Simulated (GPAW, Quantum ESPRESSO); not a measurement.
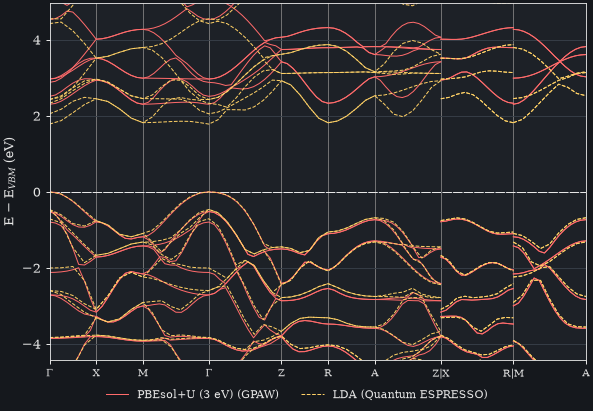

Band structures of rutile TiO$_{2}$, space group P4_2/mnm, 6 atoms in the cell (a = 4.600 Å, c = 2.959 Å (tetragonal axes)), by two methods on the same cell. Each is counted from its own valence-band top.

Q: How do the methods compare?

A: PBEsol+U (3 eV) (GPAW) gives a gap of 2.30 eV along the path and LDA (Quantum ESPRESSO) gives a gap of 1.78 eV along the path.

Settings. PBEsol+U (3 eV) (GPAW): Ti d U = 3 eV, PAW data sets generated in the run's folder for this functional, no spin polarisation, no spin-orbit coupling, 4×4×7 k mesh, 800 eV cutoff, Fermi-Dirac smearing of 0.05 eV (GPAW). LDA (Quantum ESPRESSO): GBRV 1.5 LDA, no spin polarisation, no spin-orbit coupling, 6×6×9 k mesh, 612 eV cutoff, Fermi-Dirac smearing of 0.05 eV (Quantum ESPRESSO 7.5).

The two runs differ in program as well. The cell is at 2 GPa in PBEsol+U (3 eV) (GPAW) and −8 GPa in LDA (Quantum ESPRESSO). The cell is a database's computed one. LDA, GGA and most meta-GGA functionals understate gaps.

Wall time with 6 atoms in the input: LDA band structure in Quantum ESPRESSO, 67 s on 2 MPI ranks, on Arm Neoverse V2. The times give a sense of scale. The hosts were shared, so the times are rough.
